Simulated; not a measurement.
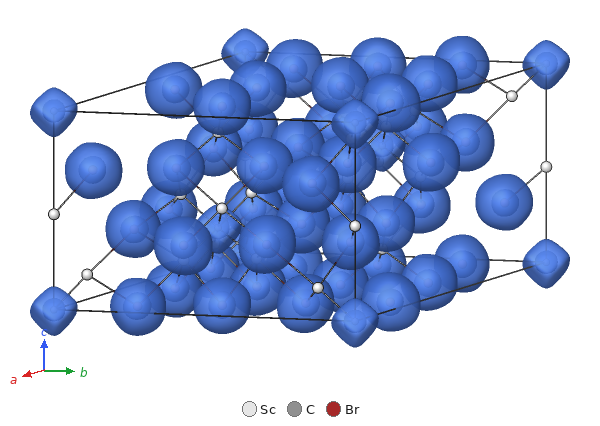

Figure. Sc7CBr12. Isosurface of the ELF at 0.7 (blue), seen at an oblique angle. Only the valence region is drawn (cores and ρ < 0.01 e/Å³ removed). Sticks mark near contacts.

Space group R3; a structure from a database of computed crystals, not necessarily the ambient phase; computed without spin polarisation.

The calculation used DFT, PBE, plane-wave PAW, default files, scalar-relativistic.

Core electrons are frozen (PAW), and the valence fields are smoothed inside the atomic spheres.

Input file:

```
crystal:
  lattice:
    - [6.8861383751, 3.9757138445, 3.090464086]
    - [-6.8861383751, 3.9757138445, 3.090464086]
    - [0.0, -7.951427689, 3.090464086]
  atoms:
    - { symbol: Sc, position: [0.47926239, 0.47926239, 0.47926239] }
    - { symbol: Sc, position: [0.9769673, 0.71053164, 0.90922873] }
    - { symbol: Sc, position: [0.71053164, 0.90922873, 0.9769673] }
    - { symbol: Sc, position: [0.90922873, 0.9769673, 0.71053164] }
    - { symbol: Sc, position: [0.29673658, 0.10470212, 0.03870139] }
    - { symbol: Sc, position: [0.10470212, 0.03870139, 0.29673658] }
    - { symbol: Sc, position: [0.03870139, 0.29673658, 0.10470212] }
    - { symbol: C, position: [0.99900449, 0.99900449, 0.99900449] }
    - { symbol: Br, position: [0.07813214, 0.69311516, 0.22926022] }
    - { symbol: Br, position: [0.69311516, 0.22926022, 0.07813214] }
    - { symbol: Br, position: [0.22926022, 0.07813214, 0.69311516] }
    - { symbol: Br, position: [0.84295245, 0.61833162, 0.5439229] }
    - { symbol: Br, position: [0.61833162, 0.5439229, 0.84295245] }
    - { symbol: Br, position: [0.5439229, 0.84295245, 0.61833162] }
    - { symbol: Br, position: [0.31354121, 0.78005511, 0.92514085] }
    - { symbol: Br, position: [0.78005511, 0.92514085, 0.31354121] }
    - { symbol: Br, position: [0.92514085, 0.31354121, 0.78005511] }
    - { symbol: Br, position: [0.46828482, 0.1479419, 0.38845095] }
    - { symbol: Br, position: [0.1479419, 0.38845095, 0.46828482] }
    - { symbol: Br, position: [0.38845095, 0.46828482, 0.1479419] }
kpoints:
  mp_grid: { grid: [4, 4, 4] }
scf:
  occupations: { method: fermi_dirac, width: 0.05 }
hamiltonian:
  xc: pbe
  pseudopotentials: { kind: paw }
output:
  forces: true
  stress: true
  populations: true
  efg:
    quadrupole_moments_barn: { Sc: -0.22, Br: 0.2579 }
    contact_densities: true
  write_density: true
  write_potential: true
  elf: true
  volumetric_format: npy
```

Command:

```sh
dft run input.yaml --threads 1 --pin off --max-ram 2560MiB --backend cpu --events-out ev --progress --plain --runs-dir out
```

Below, planes, directions and counts refer to the conventional cell (a = 13.77 Å, b = 13.77 Å, c = 9.27 Å, α = 90.00°, β = 90.00°, γ = 120.00°).

**Identify the bonds, lone pairs and shells in this picture.**

The ELF exceeds this value in 36 regions wrapped around Br (the valence shell of each) and three regions wrapped around C (the valence shell of each), counted in one cell of 60 atoms. Regions shared between cells count once. Profiles from the grid: Sc–C (2.27 Å): the ELF peaks at about 0.80 in the valence shell of C, 0.7 Å from its nucleus, and is about 0.20 at the midpoint. Sc–Br (2.66 Å): the ELF is about 0.45 at the midpoint.

**Does the calculation give a band gap?**

It has no gap at the Fermi level in this calculation.

Run time: the run behind this (20 atoms in its input) took 2.1 min on one thread of Arm Neoverse V2. The host was shared, and the program was a development build.
